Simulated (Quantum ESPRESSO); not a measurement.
## Run report: LiMg, geometry relaxation (part 1 of 2)

System: LiMg (2 atoms in the cell).
Method: Kohn-Sham DFT of a periodic cell, PBEsol with D3, GBRV 1.5 PBEsol, no spin polarisation (Quantum ESPRESSO 7.5).

The structure derives from a Materials Project entry.

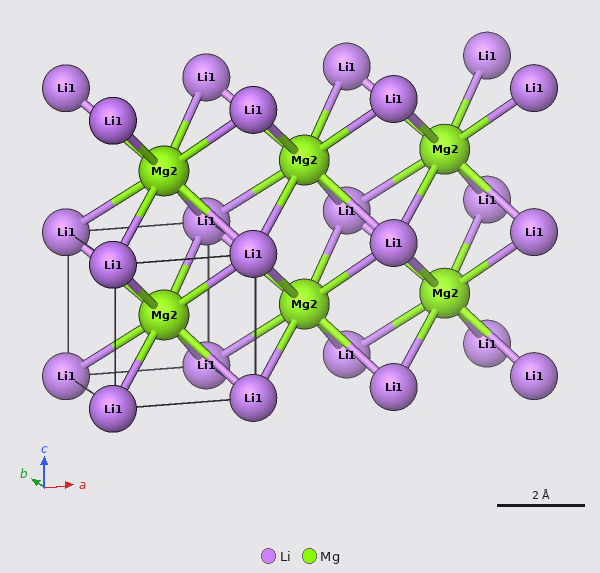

**Figure 1.** The structure as given in the input (ball-and-stick view of the cell of the calculation, repeated 3 × 1 × 2, seen slightly off an axis; atoms are numbered from 1 in the order of the input). An atom can appear more than once, as a periodic image. Near neighbours in the periodic cell (some may lie outside the picture): Li has 8 Mg at 2.88 to 3.04 Å; Mg has 8 Li at 2.88 to 3.04 Å.

## Results in brief

```json
{"quantity": "outcome", "value": "converged"}
{"quantity": "space group (tolerance 0.01 Å)", "value": "P1 (1) → Pm-3m (221)"}
{"quantity": "electrons treated", "value": "13"}
{"quantity": "free energy", "value": "−1898.2909 eV"}
{"quantity": "Fermi energy", "value": "3.578 eV"}
{"quantity": "gap on the k-point mesh", "value": "none (metallic)"}
{"quantity": "final volume", "value": "39.84 Å³"}
{"quantity": "largest force (length of the vector) at the end", "value": "under 0.001 eV/Å"}
{"quantity": "final cell", "value": "a = 3.415 Å, b = 3.415 Å, c = 3.415 Å, α = 90.00°, β = 90.00°, γ = 90.00°"}
{"quantity": "hardware", "value": "1 thread of AMD EPYC (Zen 3), 16 GiB of memory available, shared host"}
{"quantity": "wall time", "value": "2.2 min"}
{"quantity": "peak memory", "value": "0.23 GiB"}
```

## Remarks

Notes on the run: SCF correction compared to forces is large.

## The input
```
&CONTROL
  calculation = 'relax'
  prefix = 'pwscf'
  outdir = './tmp'
  pseudo_dir = './pseudo'
  tprnfor = .true.
  disk_io = 'low'
  nstep = 40
  forc_conv_thr = 0.0004
  etot_conv_thr = 1d-05
/
&SYSTEM
  ibrav = 0
  nat = 2
  ntyp = 2
  ecutwfc = 45
  ecutrho = 360
  nbnd = 12
  occupations = 'smearing'
  smearing = 'gaussian'
  degauss = 0.00367493
  vdw_corr = 'grimme-d3'
  dftd3_version = 3
/
&ELECTRONS
  conv_thr = 4d-10
  electron_maxstep = 120
  mixing_beta = 0.5
/
&IONS
  ion_dynamics = 'bfgs'
/
ATOMIC_SPECIES
Li     6.9400 li_pbesol_v1.4.uspp.F.UPF
Mg    24.3050 mg_pbesol_v1.4.uspp.F.UPF
CELL_PARAMETERS angstrom
   3.4153260000    0.0000000000    0.0000000000
   0.0000000000    3.4153260000    0.0000000000
   0.0000000000    0.0000000000    3.4153260000
ATOMIC_POSITIONS crystal
Li     0.9865681300    0.0057573900    0.9991261600
Mg     0.5134318700    0.4942426100    0.5008738400
K_POINTS automatic
7 7 7 0 0 0
```

Run as:
```bash
OMP_NUM_THREADS=1 pw.x -in pw.in > pw.out
```

## The program's output
```
This program is part of the open-source Quantum ESPRESSO suite
     for quantum simulation of materials; please cite
         "P. Giannozzi et al., J. Phys.:Condens. Matter 21 395502 (2009);
         "P. Giannozzi et al., J. Phys.:Condens. Matter 29 465901 (2017);
         "P. Giannozzi et al., J. Chem. Phys. 152 154105 (2020);
          URL
     in publications or presentations arising from this work. More details at

     G-vector sticks info
     --------------------
     sticks:   dense  smooth     PW     G-vecs:    dense   smooth      PW
     Sum        1201     593    185                31103    11019    1863

     Using Slab Decomposition

     bravais-lattice index     =            0
     lattice parameter (alat)  =       6.4540  a.u.
     unit-cell volume          =     268.8395 (a.u.)^3
     number of atoms/cell      =            2
     number of atomic types    =            2
     number of electrons       =        13.00
     number of Kohn-Sham states=           12
     kinetic-energy cutoff     =      45.0000  Ry
     charge density cutoff     =     360.0000  Ry
     scf convergence threshold =      4.0E-10
     mixing beta               =       0.5000
     number of iterations used =            8  plain     mixing
     energy convergence thresh.=      1.0E-05
     force convergence thresh. =      4.0E-04
     Exchange-correlation= SLA  PW   PSX  PSC
                           (   1   4  10   8   0   0   0)
     nstep                     =           40

     celldm(1)=   6.454031  celldm(2)=   0.000000  celldm(3)=   0.000000
     celldm(4)=   0.000000  celldm(5)=   0.000000  celldm(6)=   0.000000

     crystal axes: (cart. coord. in units of alat)
               a(1) = (   1.000000   0.000000   0.000000 )
               a(2) = (   0.000000   1.000000   0.000000 )
               a(3) = (   0.000000   0.000000   1.000000 )

     reciprocal axes: (cart. coord. in units 2 pi/alat)
               b(1) = (  1.000000  0.000000  0.000000 )
               b(2) = (  0.000000  1.000000  0.000000 )
               b(3) = (  0.000000  0.000000  1.000000 )

     PseudoPot. # 1 for Li read from file:
     li_pbesol_v1.4.uspp.F.UPF
     Pseudo is Ultrasoft, Zval =  3.0
     Generated by new atomic code, or converted to UPF format
     Using radial grid of  751 points,  5 beta functions with:
                l(1) =   0
                l(2) =   0
                l(3) =   0
                l(4) =   1
                l(5) =   1
     Q(r) pseudized with 10 coefficients,  rinner =    1.150   1.150   1.150

     PseudoPot. # 2 for Mg read from file:
     mg_pbesol_v1.4.uspp.F.UPF
     Pseudo is Ultrasoft, Zval = 10.0
     Generated by new atomic code, or converted to UPF format
     Using radial grid of  821 points,  7 beta functions with:
                l(1) =   0
                l(2) =   0
                l(3) =   0
                l(4) =   1
                l(5) =   1
                l(6) =   2
                l(7) =   2
     Q(r) pseudized with  8 coefficients,  rinner =    1.200   1.200   1.200
                                                       1.200   1.200

     atomic species   valence    mass     pseudopotential
     Li                3.00     6.94000     Li( 1.00)
     Mg               10.00    24.30500     Mg( 1.00)

     No symmetry found

   Cartesian axes

     site n.     atom                  positions (alat units)
         1        Li     tau(   1) = (   0.9865681   0.0057574   0.9991262  )
         2        Mg     tau(   2) = (   0.5134319   0.4942426   0.5008738  )

     --------------------------------------------
     DFT-D3 Dispersion Correction (3-body terms):
     --------------------------------------------
       Reference C6 values for interpolation:

         atom   Coordination number   C6
         Li         0.000          2326.89
         Li         0.987           170.64
         Mg         0.000          1366.75
         Mg         0.963           902.54
         Mg         1.950           351.12

       Values used:

         atom   Coordination number  R0_AB[au]  C6      C8
         Li         8.397            3.303    170.64  12899.87
         Mg         9.259            3.292    351.12  31436.69

         Molecular C6 ( Ry / a.u.^6 ) =      1004.89

     number of k points=   172  Gaussian smearing, width (Ry)=  0.0037

     Number of k-points >= 100: set verbosity='high' to print them.

     Dense  grid:    31103 G-vectors     FFT dimensions: (  40,  40,  40)

     Smooth grid:    11019 G-vectors     FFT dimensions: (  27,  27,  27)

     Initial potential from superposition of free atoms

     starting charge      12.2490, renormalised to      13.0000
     Starting wfcs are   10 randomized atomic wfcs +    2 random wfcs

     Self-consistent Calculation

     iteration #  1     ecut=    45.00 Ry     beta= 0.50
     Davidson diagonalization with overlap
     ethr =  1.00E-02,  avg # of iterations =  6.5

     total energy              =    -139.44877400 Ry
     estimated scf accuracy    <       0.65433108 Ry

     iteration #  2     ecut=    45.00 Ry     beta= 0.50
     Davidson diagonalization with overlap
     ethr =  5.03E-03,  avg # of iterations =  2.0

     total energy              =    -139.51761506 Ry
     estimated scf accuracy    <       0.03442962 Ry

     iteration #  3     ecut=    45.00 Ry     beta= 0.50
     Davidson diagonalization with overlap
     ethr =  2.65E-04,  avg # of iterations =  4.0

     total energy              =    -139.52088346 Ry
     estimated scf accuracy    <       0.00264361 Ry

     iteration #  4     ecut=    45.00 Ry     beta= 0.50
     Davidson diagonalization with overlap
     c_bands:  1 eigenvalues not converged
     ethr =  2.03E-05,  avg # of iterations =  4.9

     total energy              =    -139.52108807 Ry
     estimated scf accuracy    <       0.00002549 Ry

     iteration #  5     ecut=    45.00 Ry     beta= 0.50
     Davidson diagonalization with overlap
     c_bands:  1 eigenvalues not converged
     ethr =  1.96E-07,  avg # of iterations =  4.4

     total energy              =    -139.52110164 Ry
     estimated scf accuracy    <       0.00000295 Ry

     iteration #  6     ecut=    45.00 Ry     beta= 0.50
     Davidson diagonalization with overlap
     ethr =  2.27E-08,  avg # of iterations =  2.0

     total energy              =    -139.52110143 Ry
     estimated scf accuracy    <       0.00000146 Ry

     iteration #  7     ecut=    45.00 Ry     beta= 0.50
     Davidson diagonalization with overlap
     ethr =  1.12E-08,  avg # of iterations =  1.0

     total energy              =    -139.52110149 Ry
     estimated scf accuracy    <          1.5E-09 Ry

     iteration #  8     ecut=    45.00 Ry     beta= 0.50
     Davidson diagonalization with overlap
     ethr =  1.15E-11,  avg # of iterations =  4.2

     End of self-consistent calculation

     Number of k-points >= 100: set verbosity='high' to print the bands.

     the Fermi energy is     3.5776 ev

!    total energy              =    -139.52110149 Ry
     estimated scf accuracy    <          2.0E-10 Ry
     smearing contrib. (-TS)   =      -0.00012038 Ry
     internal energy E=F+TS    =    -139.52098111 Ry

     The total energy is F=E-TS. E is the sum of the following terms:
     one-electron contribution =    -120.88352432 Ry
     hartree contribution      =      56.62763036 Ry
     xc contribution           =     -19.88466295 Ry
     ewald contribution        =     -55.35671507 Ry
     DFT-D3 Dispersion         =      -0.02370913 Ry

     convergence has been achieved in   8 iterations

     Forces acting on atoms (cartesian axes, Ry/au):

     atom    1 type  1   force =     0.00684203   -0.00297595    0.00045362
     atom    2 type  2   force =    -0.00684203    0.00297595   -0.00045362

     Total force =     0.010571     Total SCF correction =     0.000036

     BFGS Geometry Optimization
     Energy error            =      1.1E-04 Ry
     Gradient error          =      6.8E-03 Ry/Bohr

     number of scf cycles    =   1
     number of bfgs steps    =   0

     energy             new  =    -139.5211014911 Ry

     new trust radius        =       0.0074749875 bohr
     new conv_thr            =       0.0000000004 Ry

ATOMIC_POSITIONS (crystal)
Li               0.9876282476        0.0052962906        0.9991964447
Mg               0.5123717524        0.4947037094        0.5008035553

     NEW-OLD atomic charge density approx. for the potential

     Self-consistent Calculation

     iteration #  1     ecut=    45.00 Ry     beta= 0.50
     Davidson diagonalization with overlap
     ethr =  1.00E-06,  avg # of iterations =  3.0

     Threshold (ethr) on eigenvalues was too large:
     Diagonalizing with lowered threshold

     Davidson diagonalization with overlap
     ethr =  2.87E-09,  avg # of iterations =  2.8

     total energy              =    -139.52120895 Ry
     estimated scf accuracy    <       0.00000043 Ry

     iteration #  2     ecut=    45.00 Ry     beta= 0.50
     Davidson diagonalization with overlap
     ethr =  3.30E-09,  avg # of iterations =  1.0

     total energy              =    -139.52120897 Ry
     estimated scf accuracy    <       0.00000004 Ry

     iteration #  3     ecut=    45.00 Ry     beta= 0.50
     Davidson diagonalization with overlap
     ethr =  2.88E-10,  avg # of iterations =  1.7

     total energy              =    -139.52120897 Ry
     estimated scf accuracy    <          1.5E-09 Ry

     iteration #  4     ecut=    45.00 Ry     beta= 0.50
     Davidson diagonalization with overlap
     ethr =  1.17E-11,  avg # of iterations =  2.0

     End of self-consistent calculation

     Number of k-points >= 100: set verbosity='high' to print the bands.

     the Fermi energy is     3.5777 ev

!    total energy              =    -139.52120897 Ry
     estimated scf accuracy    <          1.4E-11 Ry
     smearing contrib. (-TS)   =      -0.00012039 Ry
     internal energy E=F+TS    =    -139.52108858 Ry

     The total energy is F=E-TS. E is the sum of the following terms:
     one-electron contribution =    -120.87890068 Ry
     hartree contribution      =      56.62536552 Ry
     xc contribution           =     -19.88460541 Ry
     ewald contribution        =     -55.35924775 Ry
     DFT-D3 Dispersion         =      -0.02370026 Ry

     convergence has been achieved in   4 iterations

     Forces acting on atoms (cartesian axes, Ry/au):

     atom    1 type  1   force =     0.00630401   -0.00273192    0.00041557
     atom    2 type  2   force =    -0.00630401    0.00273192   -0.00041557

     Total force =     0.009734     Total SCF correction =     0.000012
     Energy error            =      1.1E-04 Ry
     Gradient error          =      6.3E-03 Ry/Bohr

     number of scf cycles    =   2
     number of bfgs steps    =   1

     energy             old  =    -139.5211014911 Ry
     energy             new  =    -139.5212089719 Ry

     CASE: energy            _new < energy            _old

     WARNING: bfgs curvature condition failed, Theta= 0.869
     new trust radius        =       0.0082224863 bohr
     new conv_thr            =            4.3E-11 Ry

ATOMIC_POSITIONS (crystal)
Li               0.9887948958        0.0047902314        0.9992734655
Mg               0.5112051042        0.4952097686        0.5007265345

     NEW-OLD atomic charge density approx. for the potential

     Self-consistent Calculation

     iteration #  1     ecut=    45.00 Ry     beta= 0.50
     Davidson diagonalization with overlap
     ethr =  1.00E-06,  avg # of iterations =  3.0

     Threshold (ethr) on eigenvalues was too large:
     Diagonalizing with lowered threshold

     Davidson diagonalization with overlap
     ethr =  3.49E-09,  avg # of iterations =  2.8

     total energy              =    -139.52131687 Ry
     estimated scf accuracy    <       0.00000052 Ry

     iteration #  2     ecut=    45.00 Ry     beta= 0.50
     Davidson diagonalization with overlap
     ethr =  4.00E-09,  avg # of iterations =  1.0

     total energy              =    -139.52131689 Ry
     estimated scf accuracy    <       0.00000005 Ry

     iteration #  3     ecut=    45.00 Ry     beta= 0.50
     Davidson diagonalization with overlap
     ethr =  3.48E-10,  avg # of iterations =  1.7

     total energy              =    -139.52131690 Ry
     estimated scf accuracy    <          1.8E-09 Ry

     iteration #  4     ecut=    45.00 Ry     beta= 0.50
     Davidson diagonalization with overlap
     ethr =  1.41E-11,  avg # of iterations =  2.0

     End of self-consistent calculation

     Number of k-points >= 100: set verbosity='high' to print the bands.

     the Fermi energy is     3.5778 ev

!    total energy              =    -139.52131690 Ry
     estimated scf accuracy    <          1.6E-11 Ry
     smearing contrib. (-TS)   =      -0.00012040 Ry
     internal energy E=F+TS    =    -139.52119650 Ry

     The total energy is F=E-TS. E is the sum of the following terms:
     one-electron contribution =    -120.87426664 Ry
     hartree contribution      =      56.62310294 Ry
     xc contribution           =     -19.88454812 Ry
     ewald contribution        =     -55.36179339 Ry
     DFT-D3 Dispersion         =      -0.02369129 Ry

     convergence has been achieved in   4 iterations

     Forces acting on atoms (cartesian axes, Ry/au):

     atom    1 type  1   force =     0.00570763   -0.00246478    0.00037474
     atom    2 type  2   force =    -0.00570763    0.00246478   -0.00037474

     Total force =     0.008808     Total SCF correction =     0.000014
     Energy error            =      1.1E-04 Ry
     Gradient error          =      5.7E-03 Ry/Bohr

     number of scf cycles    =   3
     number of bfgs steps    =   2

     energy             old  =    -139.5212089719 Ry
     energy             new  =    -139.5213168992 Ry

     CASE: energy            _new < energy            _old

     new trust radius        =       0.0123337294 bohr
     new conv_thr            =            4.3E-11 Ry

ATOMIC_POSITIONS (crystal)
Li               0.9905457010        0.0040330147        0.9993886626
Mg               0.5094542990        0.4959669853        0.5006113374

     NEW-OLD atomic charge density approx. for the potential

     Self-consistent Calculation

     iteration #  1     ecut=    45.00 Ry     beta= 0.50
     Davidson diagonalization with overlap
     ethr =  1.00E-06,  avg # of iterations =  3.1

     Threshold (ethr) on eigenvalues was too large:
     Diagonalizing with lowered threshold

     Davidson diagonalization with overlap
     ethr =  8.08E-09,  avg # of iterations =  2.7

     total energy              =    -139.52145858 Ry
     estimated scf accuracy    <       0.00000117 Ry

     iteration #  2     ecut=    45.00 Ry     beta= 0.50
     Davidson diagonalization with overlap
     ethr =  8.97E-09,  avg # of iterations =  1.0

     total energy              =    -139.52145863 Ry
     estimated scf accuracy    <       0.00000010 Ry

     iteration #  3     ecut=    45.00 Ry     beta= 0.50
     Davidson diagonalization with overlap
     ethr =  7.92E-10,  avg # of iterations =  1.7

     total energy              =    -139.52145865 Ry
     estimated scf accuracy    <          4.1E-09 Ry

     iteration #  4     ecut=    45.00 Ry     beta= 0.50
     Davidson diagonalization with overlap
     ethr =  3.14E-11,  avg # of iterations =  2.1

     total energy              =    -139.52145865 Ry
     estimated scf accuracy    <          4.8E-11 Ry

     iteration #  5     ecut=    45.00 Ry     beta= 0.50
     Davidson diagonalization with overlap
     ethr =  3.67E-13,  avg # of iterations =  3.5

     End of self-consistent calculation

     Number of k-points >= 100: set verbosity='high' to print the bands.

     the Fermi energy is     3.5780 ev

!    total energy              =    -139.52145865 Ry
     estimated scf accuracy    <          4.6E-12 Ry
     smearing contrib. (-TS)   =      -0.00012041 Ry
     internal energy E=F+TS    =    -139.52133823 Ry

     The total energy is F=E-TS. E is the sum of the following terms:
     one-electron contribution =    -120.86817538 Ry
     hartree contribution      =      56.62012886 Ry
     xc contribution           =     -19.88447285 Ry
     ewald contribution        =     -55.36513941 Ry
     DFT-D3 Dispersion         =      -0.02367945 Ry

     convergence has been achieved in   5 iterations

     Forces acting on atoms (cartesian axes, Ry/au):
```
